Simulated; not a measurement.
**A series of single points on BAs**

System: BAs (Cm, 4 atoms in the cell).
Method: DFT PBE, scalar-relativistic, plane waves, PAW, no spin polarisation.

The 7 runs differ only in the geometry, by a shift of atoms along one path in a fixed cell. The shift s is measured from run 4: As3 moves along the Cartesian direction (0.82, −0.41, 0.41), and B1, B2 and As4 with it in fixed proportion. The structure derives from an entry of the Crystallography Open Database.

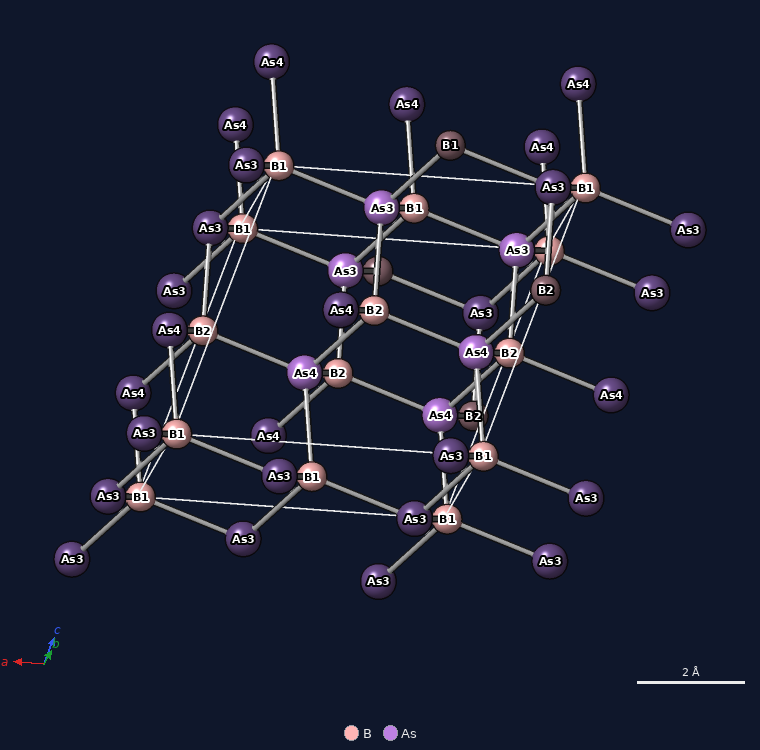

Figure 1. The structure of run 4 (ball-and-stick view of the cell 2 times as large as that of the calculation, set on its symmetry axes, seen at an oblique angle; neighbours outside the cell are drawn fainter; atoms are numbered from 1 in the order of the input).

**Input of run 4**
```yaml
crystal:
  lattice:
    - [0.0, -2.4044111616, -2.4044111616]
    - [-2.4044111616, 0.0, -2.4044111616]
    - [2.4044111616, 2.4044111616, -4.8088223233]
  atoms:
    - { symbol: B, position: [0.0111846246, -0.0223692477, -1.6e-09] }
    - { symbol: B, position: [0.4888153754, 0.5223692477, 0.5000000016] }
    - { symbol: As, position: [0.3877343577, 0.3495312971, 0.8749999875] }
    - { symbol: As, position: [0.8622656423, 0.9004687029, 0.3750000125] }
basis:
  ecutwfc: 420
kpoints:
  mp_grid: { grid: [12, 12, 10] }
hamiltonian:
  xc: pbe
scf:
  occupations: { method: gaussian, width: 0.05 }
output:
  forces: true
  stress: true
  eigenvalues: true
```

Command:
```bash
dft run input.yaml --threads 2 --pin off --max-ram 5120MiB --backend cpu --events-out ev --progress --plain --runs-dir out
```

Lattice vectors (Å) and fractional positions of run 4:
```
   0.000000   -2.404411   -2.404411
  -2.404411    0.000000   -2.404411
   2.404411    2.404411   -4.808822
B   0.011185 -0.022369 -0.000000
B   0.488815  0.522369  0.500000
As  0.387734  0.349531  0.875000
As  0.862266  0.900469  0.375000
```

Run 2 differs from it as follows:
```diff
-    - { symbol: B, position: [0.0111846246, -0.0223692477, -1.6e-09] }
-    - { symbol: B, position: [0.4888153754, 0.5223692477, 0.5000000016] }
-    - { symbol: As, position: [0.3877343577, 0.3495312971, 0.8749999875] }
-    - { symbol: As, position: [0.8622656423, 0.9004687029, 0.3750000125] }
+    - { symbol: B, position: [-0.0223692493, 0.0447384953, 3.3e-09] }
+    - { symbol: B, position: [0.5223692493, 0.4552615047, 0.4999999967] }
+    - { symbol: As, position: [0.3495312846, 0.4259374058, 0.8750000251] }
+    - { symbol: As, position: [0.9004687154, 0.8240625942, 0.3749999749] }
```

**Results, with one run withheld**

```tsv
run	shift s of As3 (Å)	free energy per atom, from the lowest run given (meV)	pressure (GPa)	gap on the mesh (eV)	force along the path (eV/Å)
1	−0.3750	133.97	−0.88	0.33	3.672
2	−0.2250	?	?	?	?
3	−0.0375	0.00	0.02	1.20	−0.442
4	0.0000	6.23	−0.04	1.17	−0.888
5	0.0375	16.67	−0.14	1.11	−1.340
6	0.1125	50.42	−0.42	0.93	−2.265
7	0.1500	73.86	−0.58	0.78	−2.736
```

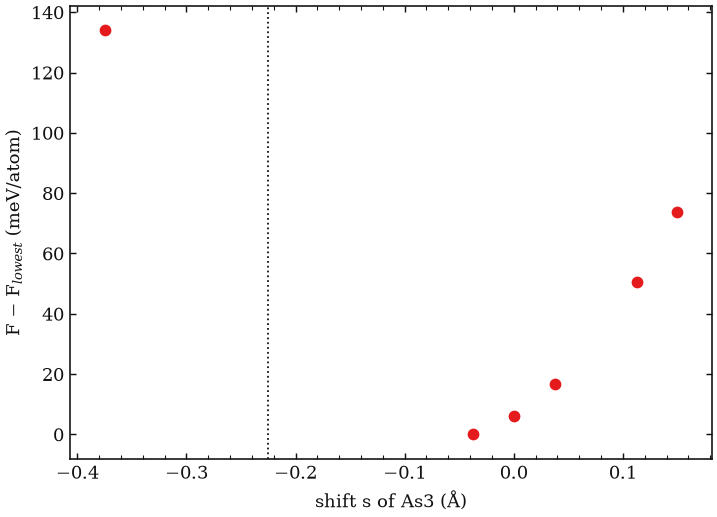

Figure 2. Free energy per atom of the runs given; the dotted line marks run 2.

Fit the runs given and predict run 2.

A cubic polynomial in the coordinate, fitted to the 6 runs given, misses them by at most 0.04 meV per atom. With x = s + 0.0188, it reads F = 2.5713 + 164.61 x + 1517 x² + 53.942 x³ (meV per atom). At run 2 it gives 32.66 meV per atom, and the run itself gives 31.37. The slope of the fit gives a force −dF/ds of 1.816 eV/Å along the path (summed over the atoms that move), and the printed forces give 1.799 eV/Å. The fit has its minimum at s = −0.0732 Å. The gap on the mesh lies between 0.33 eV (run 1) and 1.20 eV (run 3); run 2 has 1.03 eV. These are gaps of this functional on this mesh, which can miss the band edges; they aren't the measured gap.

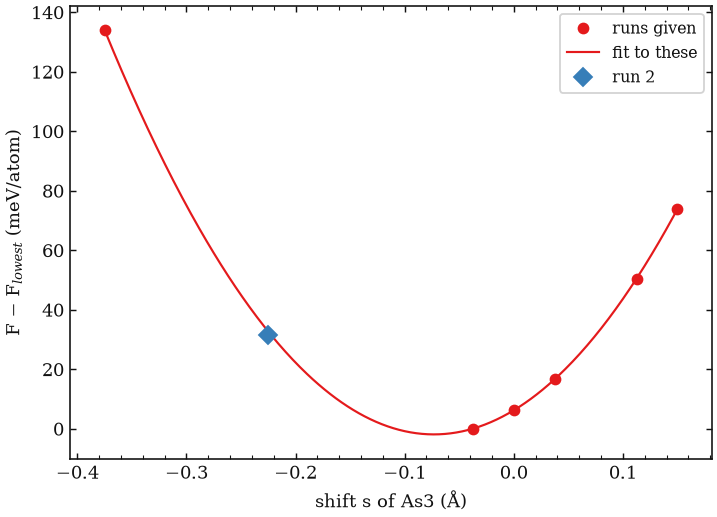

Figure 3. The fit and the withheld run.

**Output, shortened to warnings, some set-up lines, iterations and results (run 2)**
```
Warning: crystal.symmetry: narrowed to the stabiliser of the k-point mesh — unitary ops 2 → 1; excluded 1 operation that carries a point of the 12×12×10 mesh (shift [0, 0, 0]) off the mesh (the run samples exactly the mesh kpoints.mp_grid names, as under crystal.symmetry.detect: false, and its converged state has the mesh's symmetry, not the crystal's; ε∞, the Born charges and the force constants …
Basis set: ecut = 420 eV, 1081 PW (Γ), exchange–correlation on 48×48×80 points (8 copies of the dense FFT grid, shifted against one another)
Symmetry: 1 space group operations
k-points: 724 of 1440 (time reversal used)
Initial density: superposition of atomic densities (neutral atoms: chi_scale 0, normalization atom), corrected by the library's trained network
[...]
SCF iter   1: F=—  HF=-10024.076888 eV  |F-HF|=—  |Δ(HF+E_count)|=         —  Δρ=1.08e-3  dr2=3.77e-4  ethr=1.77e-3  ⟨swp⟩=5.8  Hψ=73559  notcnv=0
SCF iter   2: F=—  HF=-10024.076797 eV  |F-HF|=—  |Δ(HF+E_count)|=   9.12e-5  Δρ=5.05e-4  dr2=6.06e-5  ethr=1.05e-6  ⟨swp⟩=2.3  Hψ=28152  notcnv=0
SCF iter   3: F=—  HF=-10024.076914 eV  |F-HF|=—  |Δ(HF+E_count)|=   1.17e-4  Δρ=1.93e-4  dr2=1.41e-5  ethr=1.68e-7  ⟨swp⟩=2.0  Hψ=28960  notcnv=0
SCF iter   4: F=—  HF=-10024.076927 eV  |F-HF|=—  |Δ(HF+E_count)|=   1.28e-5  Δρ=5.32e-5  dr2=1.07e-6  ethr=3.92e-8  ⟨swp⟩=3.0  Hψ=28960  notcnv=0
SCF iter   5: F=—  HF=-10024.076929 eV  |F-HF|=—  |Δ(HF+E_count)|=   2.00e-6  Δρ=2.80e-5  dr2=1.44e-6  ethr=2.97e-9  ⟨swp⟩=2.0  Hψ=28961  notcnv=0
SCF iter   6: F=-10024.076929 eV  HF=-10024.076929 eV  |F-HF|=8.66e-9  |Δ(HF+E_count)|=   2.29e-7  Δρ=4.75e-6  dr2=1.82e-8  ethr=2.78e-10  ⟨swp⟩=3.8  Hψ=73996  notcnv=0
SCF 1 converged in 6 iterations: F = -10024.076929 eV  dr2 = 1.82e-8
SCF converged after 6 iterations
Free energy (F): -10024.076929 eV
Harris-Foulkes:  -10024.076929 eV  (|F-HF|=8.66e-9)
Internal energy: -10024.076929 eV  (E = F + TS)
E sigma→0 (E₀):  -10024.076929 eV
Fermi energy:    11.421688 eV
--- Per-component energies (eV) ---
  E_band       = -429.953946
  E_kinetic    = 301.999763
  E_local      = -3420.365876  (includes V_loc(G=0)·N_el)
  E_nonlocal   = -1315.641962
  E_hartree    = 1892.206299
  E_xc         = -222.094368
  E_vxc        = -234.313020  (∫ρ·V_xc dr)
  E_paw        = -3830.501603  (= ΣΔE_a)
  E_vpaw       = 453.950887  (= ΣTr[D̂ρ^β])
  E_aug_tail   = 0.000012  (compensation charges beyond the density's cutoff)
  E_ewald      = -3429.679192
  E_smearing   = -0.000000  (= −TS)
  E_closure    = -0.000000  (closes the sum)
  Σ components = -10024.076929   (vs F -10024.076929, Δ=0.00e0)
--- Forces (eV/Å), atoms counted from 1 ---
  atom   1  B      0.13559695     0.02279509    -0.02279689
  atom   2  B     -0.05027208     0.11503695    -0.11503784
  atom   3  As     0.60700149    -0.39874374     0.39874548
  atom   4  As    -0.69232360     0.26091233    -0.26091128
  max |Σ_I F_I| component: 2.76e-6 eV/Å
--- Stress (GPa, compression-positive) ---
       -0.896598      -0.041604       0.041616
       -0.041604       0.044564       0.361013
        0.041616       0.361013       0.044584
  P = ⅓ Tr σ = -0.2692 GPa (-2.692 kbar)
```

Warnings of the run: the k-point mesh lowers the symmetry that the run can use.

Cost: 7 timed runs behind this (PBE single point; inputs of 4 atoms) needed 16 to 18 s of wall time each (median 16 s), on 2 threads of Intel Xeon 6975P-C (Granite Rapids). The hosts were shared with other jobs. The program was a development build.
